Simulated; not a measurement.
Consider MgS.

The calculation's input:

```
crystal:
  lattice:
    - [0.0, 2.8331200468, 2.8331200468]
    - [2.8331200468, 0.0, 2.8331200468]
    - [2.8331200468, 2.8331200468, 0.0]
  atoms:
    - { symbol: S, position: [0.25, 0.25, 0.25] }
    - { symbol: Mg, position: [0.0, 0.0, 0.0] }
hamiltonian:
  xc: { exchange: pbesol, correlation: pbesol, exx: { coeff: 0.25 } }
  pseudopotentials: { kind: paw }
kpoints:
  mp_grid: { grid: [4, 4, 4] }
scf:
  occupations: { method: fermi_dirac, width: 0.05 }
output:
  forces: true
  stress: true
  eigenvalues: true
  write_density: true
  write_potential: true
  elf: true
  volumetric_format: npy
relax:
  f_tol: 0.01
  max_steps: 40
  cell: { stress_tol: 0.05 }
```

Below, planes, directions and counts refer to the conventional cell (a = 5.63 Å, b = 5.63 Å, c = 5.63 Å, α = 90.00°, β = 90.00°, γ = 90.00°).

The fields are those of the run's last geometry, not of the input's.

Space group F-43m; a cell that goes back to a database of computed crystals (as listed there, or changed since), not necessarily the ambient phase.

These are results of Kohn-Sham DFT of a periodic cell, PBEsol0, built-in PAW, not measurements.

### What can the converged valence pseudo-density and electron localisation function tell about the bonding?

Mg–S (2.44 Å): ρ at the midpoint is about 0.38 e/Å³; the ELF peaks at about 0.90 in the valence shell of S, 0.9 Å from its nucleus, and falls to about 0.05 next to Mg: a closed-shell, largely ionic contact.

### Does the calculation make it a metal, or give it a gap?

It is gapped, with a Kohn–Sham gap of 5.2 eV at the computed k-points, an upper bound to the gap of this method.

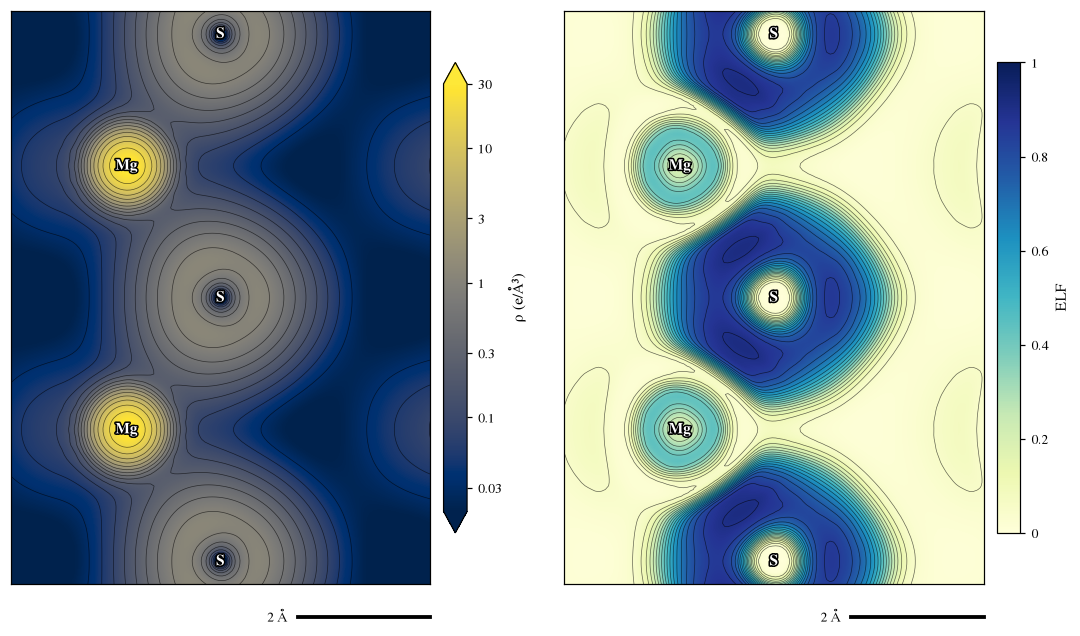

Computed valence pseudo-density and electron localisation function on the (101) plane of the conventional cell, in this order. 

Cost: the PBEsol0 cell relaxation behind this (2 atoms in its input) took 27 s of wall time on one NVIDIA H100 GPU, with 2 threads of AMD EPYC 7R13 (Zen 3). The host was shared, so the time is rough. The program was a development build.
